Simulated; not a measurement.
## Al2Cu: 5 runs along one coordinate

System: Al2Cu (Pm, 3 atoms in the cell).
Method: DFT PBE, scalar-relativistic, plane waves, PAW, PAW set soft_1, no spin polarisation.

The 5 runs differ only in the geometry, by a shift of atoms along one path in a fixed cell. The shift s is measured from run 3: Al2 moves along the Cartesian direction (0.96, −0.28, 0.00), and Al1 and Cu3 with it in fixed proportion. The structure derives from a Materials Project entry.

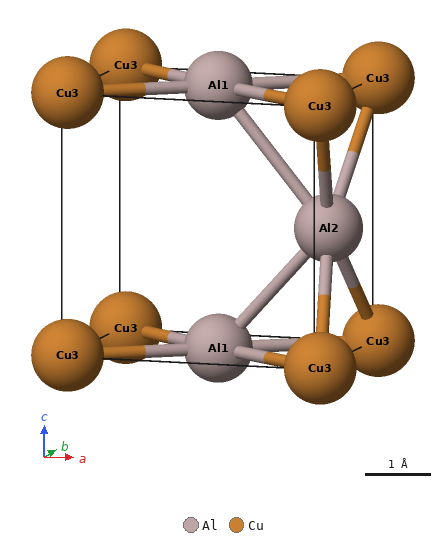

Figure 1. The structure of run 3 (ball-and-stick view of the cell of the calculation, set on other vectors, seen slightly off an axis; atoms are numbered from 1 in the order of the input).

**Input of run 3**
```yaml
crystal:
  lattice:
    - [4.1211626268, 0.0, 0.0]
    - [0.0, 4.1211626268, 0.0]
    - [0.0, 0.0, 2.8847334069]
  atoms:
    - { symbol: Al, position: [0.5045231003, 0.0039076392, 0.5] }
    - { symbol: Al, position: [-0.0592065934, 0.4827718519, 0.5] }
    - { symbol: Cu, position: [0.023218531, 0.0056558685, 0.0] }
basis:
  ecutwfc: 520.0
kpoints:
  mp_grid: { grid: [10, 10, 14] }
hamiltonian:
  xc: pbe
  pseudopotentials: { kind: paw, paw: { folder: soft_1 } }
scf:
  occupations: { method: gaussian, width: 0.15 }
output:
  forces: true
  stress: true
  eigenvalues: true
```

Command:
```bash
dft run input.yaml --threads 2 --pin off --max-ram 4096MiB --backend cpu --events-out ev --progress --plain --runs-dir out
```

Run 2 differs from it as follows:
```diff
-    - { symbol: Al, position: [0.5045231003, 0.0039076392, 0.5] }
-    - { symbol: Al, position: [-0.0592065934, 0.4827718519, 0.5] }
-    - { symbol: Cu, position: [0.023218531, 0.0056558685, 0.0] }
+    - { symbol: Al, position: [0.5067846504, 0.0019538196, 0.5] }
+    - { symbol: Al, position: [-0.0888098901, 0.491385926, 0.5] }
+    - { symbol: Cu, position: [0.0348277965, 0.0028279343, 0.0] }
```

**Results, with one run withheld**

```tsv
run	shift s of Al2 (Å)	free energy per atom, from the lowest run given (meV)	pressure (GPa)	force along the path (eV/Å)
1	−0.2541	87.17	3.33	1.620
2	−0.1271	?	?	?
3	0.0000	4.59	1.20	0.375
4	0.1271	0.00	1.12	−0.147
5	0.2541	16.27	1.65	−0.615
```

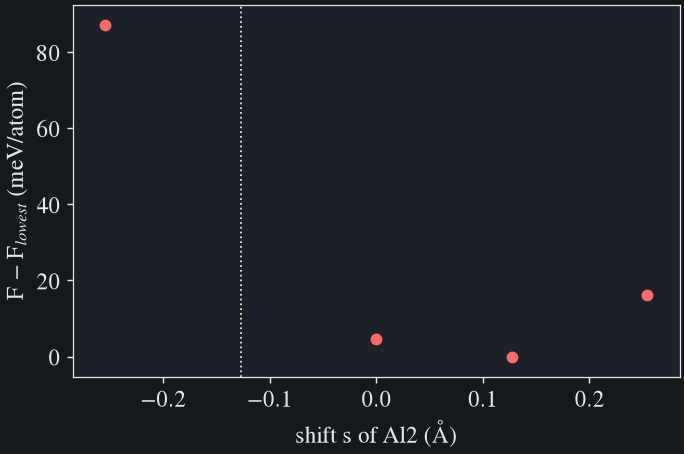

Figure 2. Free energy per atom of the runs given; the dotted line marks run 2.

Estimate the energy of run 2 from the others.

A quadratic polynomial in the coordinate, fitted to the 4 runs given, misses them by at most 0.79 meV per atom. With x = s − 0.0318, it reads F = 1.4976 − 92.798 x + 722.34 x² (meV per atom). At run 2 it gives 34.48 meV per atom, and the run itself gives 32.72. The slope of the fit gives a force −dF/ds of 0.967 eV/Å along the path (summed over the atoms that move), and the printed forces give 0.964 eV/Å. The fit has its minimum at s = 0.0960 Å.

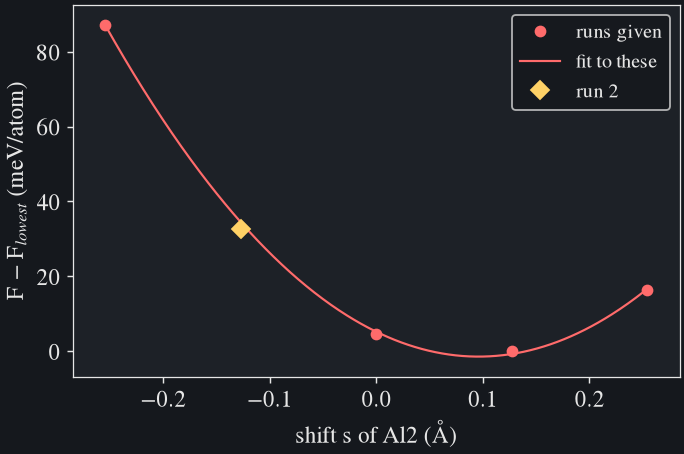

Figure 3. The fit and the withheld run.

**Output, shortened to warnings, some set-up lines, iterations and results (run 2)**
```
Basis set: ecut = 520 eV, 1339 PW (Γ), exchange–correlation on 64×64×48 points (8 copies of the dense FFT grid, shifted against one another)
Symmetry: 2 space group operations
k-points: 416 of 1400 (time reversal used)
Initial density: superposition of atomic densities (chi_scale 0.1, normalization cell, long waves kept (reshape's long-wave potential 0.00 eV rms))
[...]
SCF iter   1: F=—  HF=-7703.280481 eV  |F-HF|=—  |Δ(HF+E_count)|=         —  Δρ=3.06e-1  dr2=3.33e1  ethr=3.10e-3  ⟨swp⟩=5.1  Hψ=34019  notcnv=0
SCF iter   2: F=—  HF=-7700.817217 eV  |F-HF|=—  |Δ(HF+E_count)|=    2.46e0  Δρ=1.14e-1  dr2=5.54e0  ethr=3.10e-3  ⟨swp⟩=2.0  Hψ=17251  notcnv=0  defer=36
SCF iter   3: F=—  HF=-7700.243311 eV  |F-HF|=—  |Δ(HF+E_count)|=   5.74e-1  Δρ=5.12e-2  dr2=1.27e0  ethr=3.10e-3  ⟨swp⟩=2.0  Hψ=12098  notcnv=0  defer=83
SCF iter   4: F=—  HF=-7700.104844 eV  |F-HF|=—  |Δ(HF+E_count)|=   1.38e-1  Δρ=1.47e-2  dr2=1.52e-1  ethr=3.10e-3  ⟨swp⟩=2.4  Hψ=10091  notcnv=0  defer=83
SCF iter   5: F=—  HF=-7700.084158 eV  |F-HF|=—  |Δ(HF+E_count)|=   2.07e-2  Δρ=1.29e-3  dr2=6.52e-4  ethr=6.07e-4  ⟨swp⟩=2.8  Hψ=14190  notcnv=0  defer=86
SCF iter   6: F=—  HF=-7700.084638 eV  |F-HF|=—  |Δ(HF+E_count)|=   4.80e-4  Δρ=5.20e-4  dr2=2.27e-4  ethr=2.61e-6  ⟨swp⟩=2.0  Hψ=12249  notcnv=0  defer=86
SCF iter   7: F=—  HF=-7700.084586 eV  |F-HF|=—  |Δ(HF+E_count)|=   5.24e-5  Δρ=1.40e-4  dr2=1.24e-5  ethr=9.06e-7  ⟨swp⟩=2.1  Hψ=10422  notcnv=0  defer=86
SCF iter   8: F=—  HF=-7700.084574 eV  |F-HF|=—  |Δ(HF+E_count)|=   1.18e-5  Δρ=4.47e-5  dr2=1.49e-6  ethr=4.94e-8  ⟨swp⟩=2.5  Hψ=11401  notcnv=0  defer=86
SCF iter   9: F=—  HF=-7700.084574 eV  |F-HF|=—  |Δ(HF+E_count)|=   2.41e-7  Δρ=1.57e-5  dr2=1.84e-7  ethr=5.94e-9  ⟨swp⟩=2.2  Hψ=9002  notcnv=0  defer=86
SCF iter  10: F=-7700.084574 eV  HF=-7700.084574 eV  |F-HF|=1.96e-8  |Δ(HF+E_count)|=   4.94e-9  Δρ=3.59e-6  dr2=7.10e-9  ethr=4.00e-10  ⟨swp⟩=5.2  Hψ=25665  notcnv=0
SCF 1 converged in 10 iterations: F = -7700.084574 eV  dr2 = 7.10e-9
SCF converged after 10 iterations
Free energy (F): -7700.084574 eV
Harris-Foulkes:  -7700.084574 eV  (|F-HF|=1.96e-8)
Internal energy: -7700.072300 eV  (E = F + TS)
E sigma→0 (E₀):  -7700.078437 eV
Entropy (-TS):   -0.012274 eV (-4.091 meV/atom)
Fermi energy:    9.075082 eV
--- Per-component energies (eV) ---
  E_band       = -500.400879
  E_kinetic    = 307.374663
  E_local      = -6632.436266  (includes V_loc(G=0)·N_el)
  E_nonlocal   = 905.718935
  E_hartree    = 2905.434331
  E_xc         = -144.616886
  E_vxc        = -147.757403  (∫ρ·V_xc dr)
  E_paw        = -2751.402141  (= ΣΔE_a)
  E_vpaw       = -744.176694  (= ΣTr[D̂ρ^β])
  E_aug_tail   = 0.000356  (compensation charges beyond the density's cutoff)
  E_ewald      = -2290.145292
  E_smearing   = -0.012274  (= −TS)
  E_closure    = -0.000000  (closes the sum)
  Σ components = -7700.084574   (vs F -7700.084574, Δ=0.00e0)
--- Forces (eV/Å), atoms counted from 1 ---
  atom   1  Al    -0.13743505    -0.17143960     0.00000000
  atom   2  Al     0.86438729     0.41767780     0.00000000
  atom   3  Cu    -0.72695914    -0.24623139     0.00000000
  max |Σ_I F_I| component: 6.90e-6 eV/Å
--- Stress (GPa, compression-positive) ---
        4.026777       0.559514       0.000000
        0.559514       1.941527       0.000000
        0.000000       0.000000      -0.209974
  P = ⅓ Tr σ = 1.9194 GPa (19.194 kbar)
```

Timing: 5 timed runs behind this (PBE single point; inputs of 3 atoms) took 30 to 45 s of wall time each (median 44 s), on 2 threads of Arm Neoverse N1. The hosts were shared, so the times are rough. The program was a development build.
